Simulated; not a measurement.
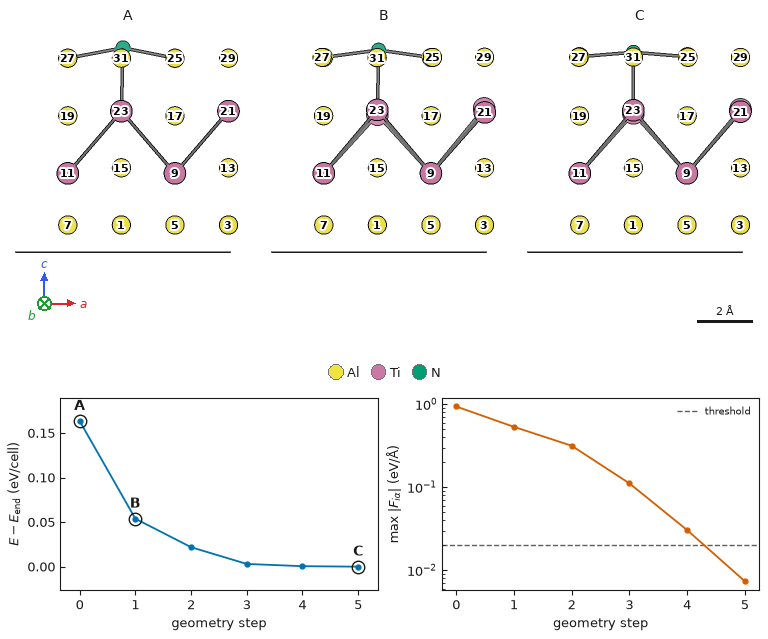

Frames of a constrained relaxation of a slab of composition Ti8Al24N (cut from the Cmmm phase), marked on the history of the run. Style: ball-and-stick. Shown: the cell of the calculation, outlined in the plane, without the vacuum (origin shifted), along the b axis.

Case: N put near a top Ti site. The slab is the (0 1 0) face of TiAl2 with N on it. 16 atoms are held fixed.

These are results of DFT PBE, scalar-relativistic, plane waves, PAW, not measurements. (plane-wave cutoff 420 eV; k-point mesh 4 × 4 × 1; occupations gaussian; smearing width 0.1 eV; no spin polarisation; dipole correction; atoms relaxed in a fixed cell; force threshold 0.02 eV/Å; at most 70 steps)

**What happens along the run?**

The energy falls by 0.163 eV per cell of the calculation in 5 geometry steps. Largest force component left free by the constraints: 0.94 eV/Å at the start, 0.0074 eV/Å at the end. The atom that moves furthest is the N atom (0.18 Å at 23° to the normal (−c side)). Largest moves by element: N 0.18 Å, Ti 0.08 Å, Al 0.06 Å. The cell stays as it was. Near-neighbour distances that change, for instance: Al–Ti 2.767 → 2.874 Å, Al–Ti 2.795 → 2.888 Å, N–Ti 2.329 → 2.242 Å, Al–N 2.063 → 1.993 Å. Among the angles between lasting bonds that change: Al–N–Al 157.9° → 170.5°, Al–N–Al 158.3° → 170.0°, Ti–N–Al 77.8° → 85.3°. Cost: 2.9 min on 4 threads of Intel(R) Xeon(R) 6975P-C (Granite Rapids), with other jobs on the host, peak memory 4.3 GiB. From step 0 to 1: a Ti atom moves most (0.13 Å), energy −0.110 eV per cell of the calculation. From step 1 to 5: the N atom moves most (0.10 Å), energy −53.9 meV per cell of the calculation.

| step | E − E(0), meV/atom | largest force component, eV/Å |
| --- | --- | --- |
| 0 | 0.00 | 0.9361 |
| 1 | -3.32 | 0.5321 |
| 2 | -4.29 | 0.3151 |
| 3 | -4.86 | 0.1111 |
| 4 | -4.94 | 0.0304 |
| 5 | -4.95 | 0.0074 |

Limits of the set-up: the cell has an odd number of electrons but was run without spin polarisation; the periodic images lie only 7.9 Å apart, so the values are limited by the cell's size.
